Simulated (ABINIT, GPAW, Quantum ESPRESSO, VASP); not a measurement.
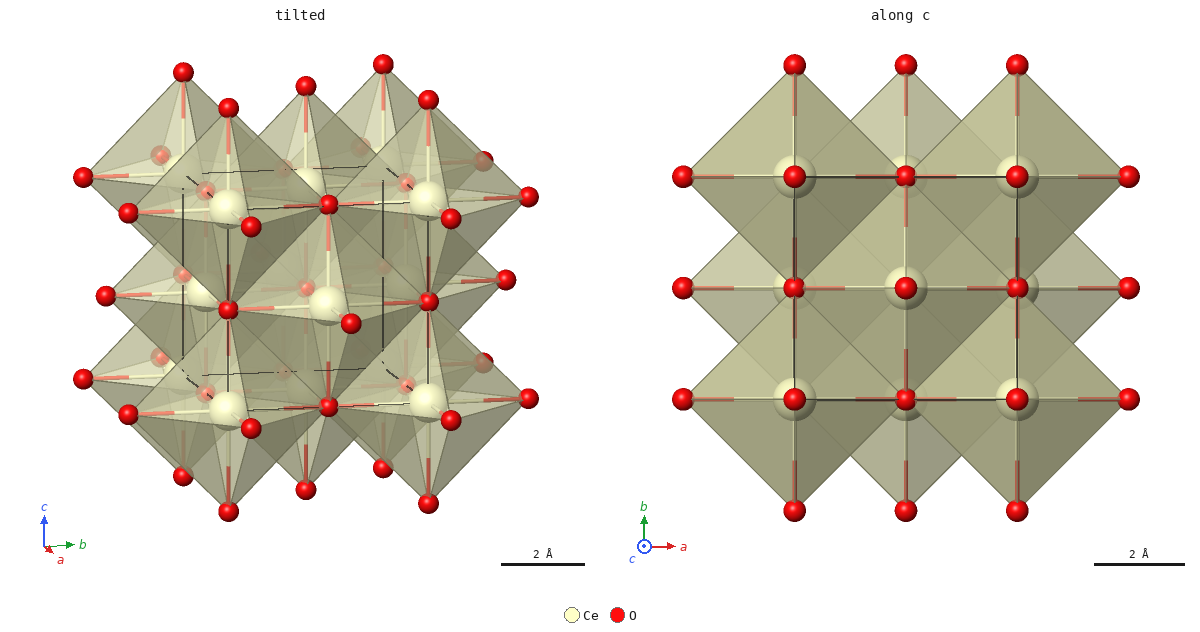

CeO, rock salt (NaCl type), space group Fm-3m (No. 225), a = 4.966 Å, b = 4.966 Å, c = 4.966 Å, α = 90.00°, β = 90.00°, γ = 90.00° (15.31 Å³/atom). An orthographic polyhedral view of the structure, slightly off an axis and along the c axis. The frame is the conventional unit cell; atoms at its boundary are shown with their periodic copies. A few atoms beyond the faces are included. The cell is a structure listed in the Materials Project. It needn't be the stable form of this composition.

The cell was scaled uniformly, at fixed shape and fractional positions, in four programs or potential sets. Alike in all runs: functional PBE; k mesh 9 × 9 × 9 on the run's cell of 2 atoms; occupations fermi-dirac, width 0.05 eV; collinear spin, ferromagnetic start; no spin-orbit coupling.

Energies from GPAW (PAW data 1.2.1):

| volume (Å³/atom) | E − E(lowest point) (meV/atom) |
| --- | --- |
| 14.392 | 44.75 |
| 14.699 | 23.13 |
| 15.005 | 8.98 |
| 15.311 | 1.54 |
| 15.617 | 0.00 |
| 15.923 | 3.83 |
| 16.230 | 12.41 |

### Fit a third-order Birch-Murnaghan equation of state to these points.

V0 = 15.55 Å³/atom (a0 = 4.992 Å), B0 = 145 GPa and B0′ = 4.7. V0 lies 1.5 % above the volume of the cell as given.

The same fit in all programs:

| program | V0 (Å³/atom) | a0 (Å) | B0 (GPa) | B0′ |
| --- | --- | --- | --- | --- |
| GPAW (PAW data 1.2.1) | 15.55 | 4.992 | 145 | 4.7 |
| VASP (PBE potentials, release 64 Ce, O) | 15.51 | 4.988 | 145 | 4.6 |
| ABINIT (JTH PAW PBE v2.0) | ? | ? | ? | ? |
| Quantum ESPRESSO (SSSP 1.3 efficiency) | 15.55 | 4.992 | 145 | 4.7 |

### What does ABINIT (JTH PAW PBE v2.0) give?

V0 = 15.71 Å³/atom, a0 = 5.009 Å, B0 = 145 GPa and B0′ = 4.6. The other rows span 15.51 to 15.55 Å³/atom and 145 to 145 GPa.

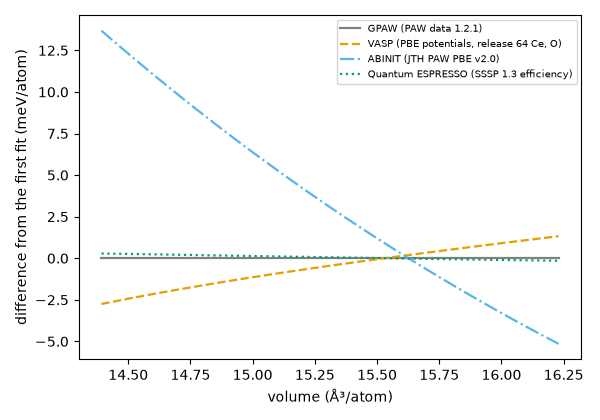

Each fitted curve, counted from its own minimum, less that of GPAW (PAW data 1.2.1). With one functional throughout, the spread comes from potentials, basis sets and numerical settings; B0′ is uncertain by a few tenths over so narrow a range. Each run keeps the magnetic state that it reached from a ferromagnetic start.

Notes on single rows: GPAW (PAW data 1.2.1): one-centre terms of the f shell are cut off.

Caveat: semilocal functionals without U treat localised f shells poorly, and where the shell is open runs can settle in different occupations.

Wall times with 2 atoms in the input: PBE equation of state in Quantum ESPRESSO, 9.2 min on one thread, on AMD EPYC 7R43 (Zen 3) or Arm Neoverse V2. Time covers all that its run computed. The hosts were shared with other jobs, which can slow a run. Quantum ESPRESSO was version 7.5.
